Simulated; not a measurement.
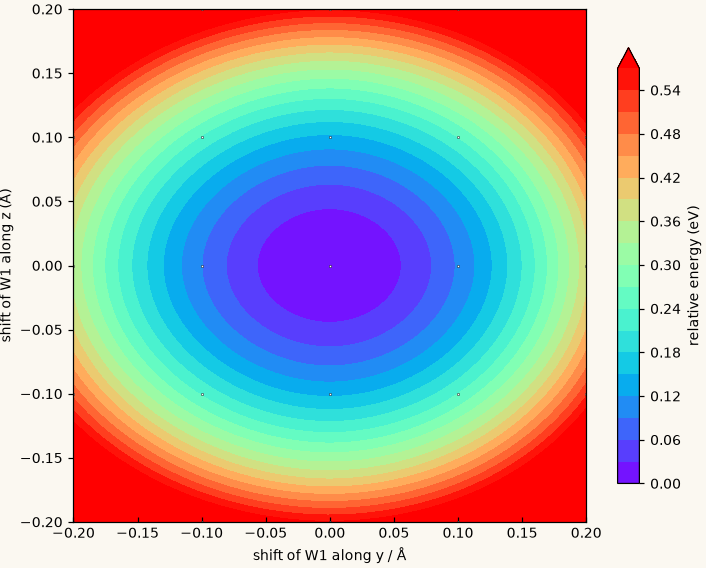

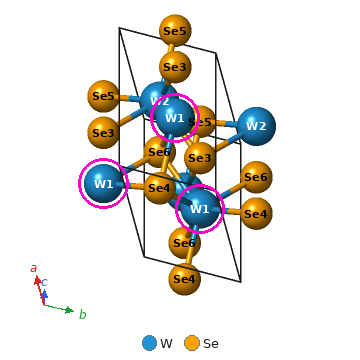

Energy landscape of WSe2 (P6_3/mmc, No. 194; 6 atoms in the cell). Atom W1 is moved over a plane while all other atoms and the cell stay fixed (its periodic images move with it) (x along [1 0 0], y along [1 2 0], z along [0 0 1] of the conventional cell). Coordinates scanned: (1) shift of W1 along y; (2) shift of W1 along z. The grid has 5 × 5 points; 15 points were computed and 10 follow by symmetry. Energies are in eV per cell, from the lowest grid point. These are results of an electronic-structure code, DFT PBE+D3(BJ), scalar-relativistic, plane waves, PAW, not measurements. Settings: cutoff 420 eV, k-mesh 12×12×2 in the order of the run's cell vectors, gaussian smearing 0.05 eV, no spin polarisation.

The picture shows filled contours, dots at the grid points, one colour for all values above the top of the scale. Between grid points the surface is interpolated. The second picture is the structure at the lowest point

Question: What does the map say about the system?

Answer: The lowest grid point is at shift of W1 along y = 0.0 Å, shift of W1 along z = 0.0 Å. It is the only kind of minimum in the scanned range. The highest grid point, shift of W1 along y = 0.2 Å, shift of W1 along z = −0.2 Å, lies 0.99 eV above the lowest. Near the minimum the curvatures are about 19 and 29 eV/Å² along the soft and the stiff direction.

Grid values (eV):

| shift of W1 along z ↓, shift of W1 along y → | −0.2 | −0.1 | 0.0 | 0.1 | 0.2 |
| --- | --- | --- | --- | --- | --- |
| 0.2 | 0.95 | 0.67 | 0.57 | 0.68 | 0.99 |
| 0.1 | 0.50 | 0.24 | 0.14 | 0.24 | 0.53 |
| 0.0 | 0.35 | 0.09 | 0.00 | 0.09 | 0.38 |
| −0.1 | 0.50 | 0.24 | 0.14 | 0.24 | 0.53 |
| −0.2 | 0.95 | 0.67 | 0.57 | 0.68 | 0.99 |
